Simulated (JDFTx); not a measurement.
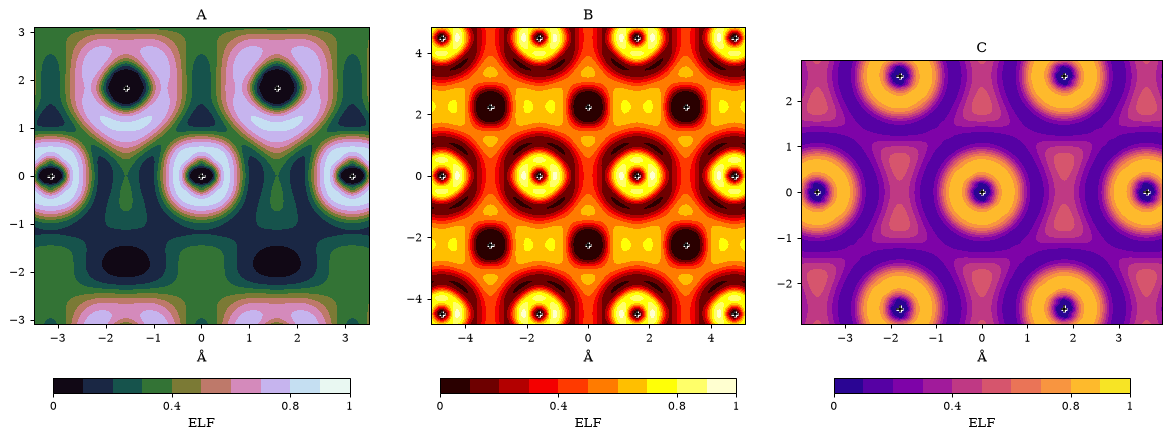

The electron localisation function of 3 systems, each on a plane through atoms (crosses mark nuclei in the plane).

Theory: Kohn-Sham DFT of a periodic cell, PBE, PseudoDojo-SR-PBE-0.5-standard in JDFTx.

System 1: MoP, the (110) plane of the conventional cell. Space group P-6m2; computed pressure about 13 GPa in this cell.

```
CELL_PARAMETERS angstrom
3.17944 0.00000 0.00000
-1.58972 2.75348 0.00000
0.00000 0.00000 3.14787
ATOMIC_POSITIONS crystal
Mo 0.00000 0.00000 0.00000
P 0.33333 0.66667 0.50000
```

System 2: TiAl, the (11̄0) plane of the conventional cell. Space group Pm-3m; a cell that goes back to a database of computed crystals (as listed there, or changed since), not necessarily the ambient phase.

System 3: Hf, the (011̄) plane of the conventional cell. Space group Im-3m; computed pressure about −5 GPa in this cell.

```cif
data_structure
_symmetry_space_group_name_H-M 'P 1'
_symmetry_Int_Tables_number 1
_cell_length_a 3.6100
_cell_length_b 3.6100
_cell_length_c 3.6100
_cell_angle_alpha 90.000
_cell_angle_beta 90.000
_cell_angle_gamma 90.000
_cell_volume 47.05
loop_
_atom_site_label
_atom_site_type_symbol
_atom_site_fract_x
_atom_site_fract_y
_atom_site_fract_z
_atom_site_occupancy
Hf1 Hf 0.00000 0.00000 0.00000 1
Hf2 Hf 0.50000 0.50000 0.50000 1
```

Q: Which map belongs to which system?

A: Panel A is system 1, MoP: the plane holds Mo and P. Mo–P (2.42 Å): the ELF peaks at about 0.80 in the valence shell of P, 0.8 Å from its nucleus, and is about 0.45 at the midpoint. Panel B is system 2, TiAl: the plane holds Ti and Al. Ti–Al (2.75 Å): the ELF is about 0.25 at the midpoint: no shared electron pair shows on this line. Panel C is system 3, Hf: the plane holds Hf. Hf–Hf (3.13 Å): the ELF is about 0.25 at the midpoint: no localised pair shows between them.

Wall time of the runs: PBE single point (2 runs), 19 to 40 s each; PBE equation of state (2 atoms), 87 s. They ran on one thread of Arm Neoverse V1 or Arm Neoverse V2. Launch command of the longest: `jdftx -c 1 -i MoP.in -o MoP.out`. This isn't a like-for-like benchmark. The hosts were shared with other jobs.
